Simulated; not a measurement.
Cell and atoms:

```xyz
8
Lattice="5.7270 0.0000 0.0000 0.0000 5.7270 0.0000 0.0000 0.0000 5.7270" Properties=species:S:1:pos:R:3 pbc="T T T"
Pr    0.0000    0.0000    0.0000
S     0.0000    2.8635    0.0000
Pr    0.0000    2.8635    2.8635
S     0.0000    0.0000    2.8635
Pr    2.8635    0.0000    2.8635
S     2.8635    2.8635    2.8635
Pr    2.8635    2.8635    0.0000
S     2.8635    0.0000    0.0000
```

Q: Summarise the structure in words.

A: It has the composition PrS. The space group is Fm-3m (No. 225); the lattice is face-centred cubic. Prototype: rock salt (NaCl type). One cell contains 4 Pr, 4 S, 8 atoms in all. The Pr atoms are each bonded to six S in an octahedral arrangement at 2.86 Å. Each S atom is coordinated by six Pr in an octahedral arrangement at 2.86 Å. The bonds build a three-dimensional framework.

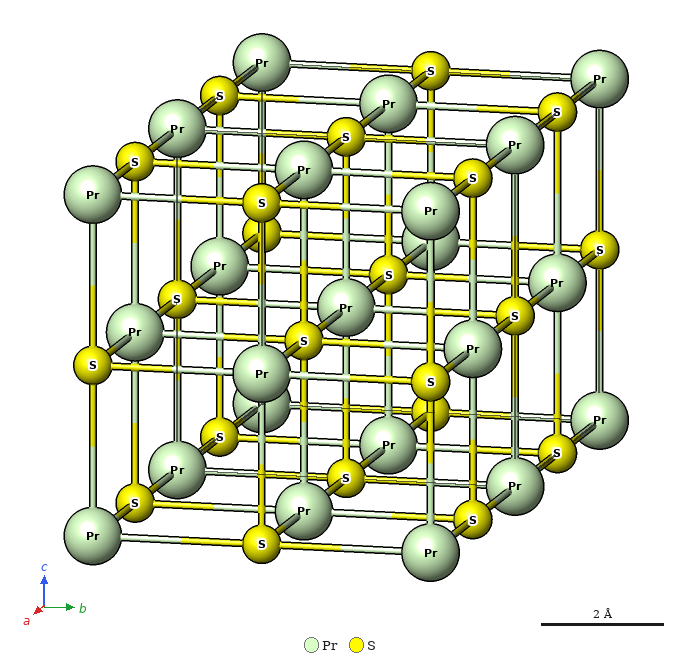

This ball-and-stick model is shown slightly off an axis. The conventional unit cell (solid box) is repeated to 2×1×1 cells.

The initial geometry was a structure as deposited in the Crystallography Open Database. Earlier steps of the study may have refined or changed the cell and positions. A calculation with the program used it as input.

Run time: the run behind this (4 atoms in its input) took 85 s on 2 threads of Arm Neoverse V2, with a peak memory of 0.6 GiB. Command: `dft run input.yaml --threads 2 --pin off --max-ram 5120MiB --backend cpu --events-out ev --progress --plain --runs-dir out`. The host was shared, and the program was a development build.
